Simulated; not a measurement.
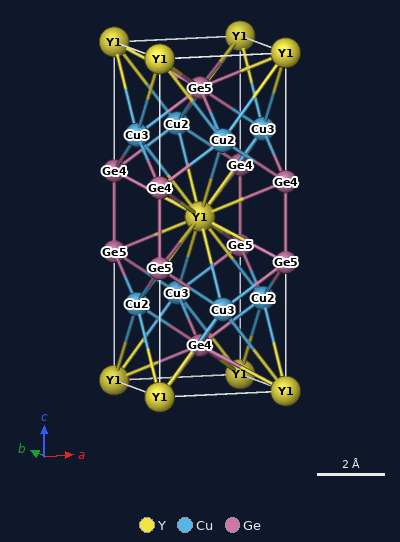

The input geometry of the first run (ball-and-stick view of the cell 2 times as large as that of the calculation, set on its symmetry axes, seen slightly off an axis; atoms are numbered from 1 in the order of the input).

# Two runs on YCu₂Ge₂

System: YCu₂Ge₂ (I4/mmm, 5 atoms in the cell).
Method of the first run: DFT PBE, scalar-relativistic, plane waves, PAW, no spin polarisation.

The structure derives from a Materials Project entry. Text and figures count atoms from 1; the logs count them from 0 in places.

**The input, the first run**
```yaml
crystal:
  lattice:
    - [0.0, -4.0307188416, 0.0]
    - [4.0307188416, 0.0, 0.0]
    - [-2.0153594208, 2.0153594208, 5.1372159427]
  atoms:
    - { symbol: "Y", position: [0.0, 0.0, 0.0] }
    - { symbol: Cu, position: [0.75, 0.25, 0.5] }
    - { symbol: Cu, position: [0.25, 0.75, 0.5] }
    - { symbol: Ge, position: [0.61934476, 0.61934476, 0.23868952] }
    - { symbol: Ge, position: [0.38065524, 0.38065524, 0.76131048] }
basis:
  ecutwfc: 420
  fft_grid_basis: typed
kpoints:
  mp_grid: { grid: [10, 10, 10] }
hamiltonian:
  xc: pbe
  pseudopotentials: { kind: paw }
scf:
  occupations: { method: gaussian, width: 0.05 }
output:
  forces: true
  stress: true
  eigenvalues: true
  bader: true
  write_density: true
  volumetric_format: npy
  elf: true
```

Launched with:
```bash
dft run input.yaml --threads 2 --pin off --max-ram 4096MiB --backend cpu --events-out ev --progress --plain --runs-dir out
```

Hardware: 2 threads of Arm Neoverse N1, 98 GiB of memory available, shared host.

**Output, shortened to warnings, some set-up lines, iterations and results (the first run)**
```
Basis set: ecut = 420 eV, 1637 PW (Γ), exchange–correlation on 54×54×80 points (8 copies of the dense FFT grid, shifted against one another)
Symmetry: 16 space group operations
k-points: 102 of 1000
Initial density: superposition of atomic densities (neutral atoms: chi_scale 0, normalization atom), corrected by the library's trained network
[...]
SCF iter   1: F=—  HF=-25691.524868 eV  |F-HF|=—  |Δ(HF+E_count)|=         —  Δρ=1.65e-3  dr2=2.11e-3  ethr=1.77e-3  ⟨swp⟩=6.0  Hψ=15947  notcnv=0  defer=15
SCF iter   2: F=—  HF=-25691.525565 eV  |F-HF|=—  |Δ(HF+E_count)|=   6.97e-4  Δρ=9.98e-4  dr2=8.02e-4  ethr=2.74e-6  ⟨swp⟩=2.0  Hψ=8580  notcnv=0  defer=28
SCF iter   3: F=—  HF=-25691.525701 eV  |F-HF|=—  |Δ(HF+E_count)|=   1.36e-4  Δρ=8.19e-4  dr2=4.43e-4  ethr=1.04e-6  ⟨swp⟩=2.0  Hψ=6112  notcnv=0  defer=28
SCF iter   4: F=—  HF=-25691.525617 eV  |F-HF|=—  |Δ(HF+E_count)|=   8.43e-5  Δρ=1.40e-4  dr2=1.05e-5  ethr=5.75e-7  ⟨swp⟩=2.0  Hψ=5896  notcnv=0  defer=28
SCF iter   5: F=—  HF=-25691.525642 eV  |F-HF|=—  |Δ(HF+E_count)|=   2.59e-5  Δρ=4.52e-5  dr2=1.61e-6  ethr=1.36e-8  ⟨swp⟩=2.0  Hψ=6090  notcnv=0  defer=28
SCF iter   6: F=-25691.525643 eV  HF=-25691.525643 eV  |F-HF|=3.55e-8  |Δ(HF+E_count)|=   9.36e-8  Δρ=8.64e-6  dr2=8.26e-8  ethr=1.30e-10  ⟨swp⟩=6.4  Hψ=19543  notcnv=0
SCF 1 converged in 6 iterations: F = -25691.525643 eV  dr2 = 8.26e-8
SCF converged after 6 iterations
Free energy (F): -25691.525643 eV
Harris-Foulkes:  -25691.525643 eV  (|F-HF|=3.55e-8)
Internal energy: -25691.524337 eV  (E = F + TS)
E sigma→0 (E₀):  -25691.524990 eV
Entropy (-TS):   -0.001306 eV (-0.261 meV/atom)
Fermi energy:    13.867963 eV
--- Per-component energies (eV) ---
  E_band       = -1079.917110
  E_kinetic    = 1131.217169
  E_local      = -15278.747863  (includes V_loc(G=0)·N_el)
  E_nonlocal   = 1666.543033
  E_hartree    = 6774.308812
  E_xc         = -506.851152
  E_vxc        = -564.033074  (∫ρ·V_xc dr)
  E_paw        = -10191.264064  (= ΣΔE_a)
  E_vpaw       = -1583.543276  (= ΣTr[D̂ρ^β])
  E_aug_tail   = 0.001097  (compensation charges beyond the density's cutoff)
  E_ewald      = -9286.731368
  E_smearing   = -0.001306  (= −TS)
  E_closure    = -0.000000  (closes the sum)
  Σ components = -25691.525643   (vs F -25691.525643, Δ=0.00e0)
--- Forces (eV/Å), atoms counted from 1 ---
  atom   1  Y      0.00000000    -0.00000000     0.00000000
  atom   2  Cu     0.00000000    -0.00000000     0.00000000
  atom   3  Cu     0.00000000    -0.00000000    -0.00000000
  atom   4  Ge     0.00000000     0.00000000    -0.03872479
  atom   5  Ge     0.00000000     0.00000000     0.03872479
  max |Σ_I F_I| component: 8.33e-17 eV/Å
--- Stress (GPa, compression-positive) ---
        2.446238       0.000000       0.000000
        0.000000       2.446238       0.000000
        0.000000       0.000000       2.418179
  P = ⅓ Tr σ = 2.4369 GPa (24.369 kbar)
--- Bader charges: 5 sites ---
  site symbol  charge [e]  shift [e]
     0      Y      1.6044     0.0000
     1     Cu     -0.1910     0.0039
     2     Cu     -0.1910     0.0039
     3     Ge     -0.6112     0.0039
     4     Ge     -0.6112     0.0039
  estimated error of the sums over rays = 8.1e-4 e
```

For the second run the input was changed thus:
```diff
-  xc: pbe
+  xc: pbesol
-  elf: true
```

How does the second run compare with the first run?

The total energies belong to different methods, so their difference says nothing on which is more stable or more accurate. The pressure goes from 2.44 to −2.55 GPa. The largest force goes from 0.039 to 0.096 eV/Å. The functional changes from PBE to PBEsol. Along LDA, PBEsol, PBE and RPBE the binding weakens and the preferred volume grows, so the same cell is under more pressure with the later ones. The SCF takes 8 iterations against 6.

**Output, shortened to warnings, some set-up lines, iterations and results (the second run)**
```
Basis set: ecut = 420 eV, 1637 PW (Γ), exchange–correlation on 54×54×80 points (8 copies of the dense FFT grid, shifted against one another)
Symmetry: 16 space group operations
k-points: 102 of 1000
Initial density: superposition of atomic densities (neutral atoms: chi_scale 0, normalization atom), corrected by the library's trained network
[...]
SCF iter   1: F=—  HF=-25482.446301 eV  |F-HF|=—  |Δ(HF+E_count)|=         —  Δρ=1.07e-2  dr2=5.30e-2  ethr=1.77e-3  ⟨swp⟩=6.0  Hψ=15940  notcnv=0  defer=16
SCF iter   2: F=—  HF=-25482.436527 eV  |F-HF|=—  |Δ(HF+E_count)|=   9.77e-3  Δρ=1.25e-3  dr2=1.21e-3  ethr=6.89e-5  ⟨swp⟩=2.0  Hψ=7749  notcnv=0  defer=194
SCF iter   3: F=—  HF=-25482.435973 eV  |F-HF|=—  |Δ(HF+E_count)|=   5.54e-4  Δρ=1.29e-3  dr2=1.03e-3  ethr=1.57e-6  ⟨swp⟩=2.1  Hψ=7761  notcnv=0  defer=194
SCF iter   4: F=—  HF=-25482.435766 eV  |F-HF|=—  |Δ(HF+E_count)|=   2.07e-4  Δρ=4.79e-4  dr2=1.65e-4  ethr=1.34e-6  ⟨swp⟩=2.4  Hψ=5529  notcnv=0  defer=194
SCF iter   5: F=—  HF=-25482.435746 eV  |F-HF|=—  |Δ(HF+E_count)|=   2.02e-5  Δρ=1.31e-4  dr2=1.51e-5  ethr=2.15e-7  ⟨swp⟩=2.0  Hψ=6072  notcnv=0  defer=194
SCF iter   6: F=—  HF=-25482.435754 eV  |F-HF|=—  |Δ(HF+E_count)|=   8.52e-6  Δρ=3.74e-5  dr2=8.85e-7  ethr=1.96e-8  ⟨swp⟩=2.0  Hψ=7595  notcnv=0  defer=194
SCF iter   7: F=—  HF=-25482.435754 eV  |F-HF|=—  |Δ(HF+E_count)|=   8.17e-7  Δρ=1.35e-5  dr2=1.59e-7  ethr=1.30e-10  ⟨swp⟩=7.7  Hψ=19407  notcnv=0
SCF iter   8: F=-25482.435754 eV  HF=-25482.435754 eV  |F-HF|=1.64e-8  |Δ(HF+E_count)|=   1.27e-8  Δρ=3.19e-6  dr2=9.20e-9  ethr=1.30e-10  ⟨swp⟩=4.0  Hψ=15143  notcnv=0
SCF 1 converged in 8 iterations: F = -25482.435754 eV  dr2 = 9.20e-9
SCF converged after 8 iterations
Free energy (F): -25482.435754 eV
Harris-Foulkes:  -25482.435754 eV  (|F-HF|=1.64e-8)
Internal energy: -25482.434465 eV  (E = F + TS)
E sigma→0 (E₀):  -25482.435109 eV
Entropy (-TS):   -0.001288 eV (-0.258 meV/atom)
Fermi energy:    13.705559 eV
--- Per-component energies (eV) ---
  E_band       = -1087.619841
  E_kinetic    = 1131.313981
  E_local      = -15283.698026  (includes V_loc(G=0)·N_el)
  E_nonlocal   = 1675.581182
  E_hartree    = 6767.077223
  E_xc         = -502.891737
  E_vxc        = -562.731995  (∫ρ·V_xc dr)
  E_paw        = -9985.483811  (= ΣΔE_a)
  E_vpaw       = -1582.252053  (= ΣTr[D̂ρ^β])
  E_aug_tail   = 0.001042  (compensation charges beyond the density's cutoff)
  E_ewald      = -9286.731368
  E_core_change = 2.397050  (= ΣΔE_core)
  E_smearing   = -0.001288  (= −TS)
  E_closure    = -0.000000  (closes the sum)
  Σ components = -25482.435754   (vs F -25482.435754, Δ=0.00e0)
--- Forces (eV/Å), atoms counted from 1 ---
  atom   1  Y      0.00000000    -0.00000000     0.00000000
  atom   2  Cu     0.00000000    -0.00000000    -0.00000000
  atom   3  Cu     0.00000000    -0.00000000     0.00000000
  atom   4  Ge     0.00000000     0.00000000     0.09577067
  atom   5  Ge     0.00000000     0.00000000    -0.09577067
  max |Σ_I F_I| component: 3.47e-18 eV/Å
--- Stress (GPa, compression-positive) ---
       -2.538421       0.000000       0.000000
        0.000000      -2.538421       0.000000
        0.000000       0.000000      -2.580704
  P = ⅓ Tr σ = -2.5525 GPa (-25.525 kbar)
--- Bader charges: 5 sites ---
  site symbol  charge [e]  shift [e]
     0      Y      1.5851     0.0000
     1     Cu     -0.2080     0.0038
     2     Cu     -0.2080     0.0038
     3     Ge     -0.5844     0.0038
     4     Ge     -0.5846     0.0038
  estimated error of the sums over rays = 1.1e-3 e
```

**The two runs side by side**

```tsv
quantity	the first run	the second run
outcome	converged	converged
free energy per atom (eV)	−5138.3051	−5096.4872
gap on the mesh (eV)	0.00	0.00
pressure (GPa)	2.44	−2.55
largest force (eV/Å)	0.039	0.096
SCF iterations	6	8
irreducible k-points	102	102
plane waves at Γ	1637	1637
wall time (shared host)	67 s	61 s
```
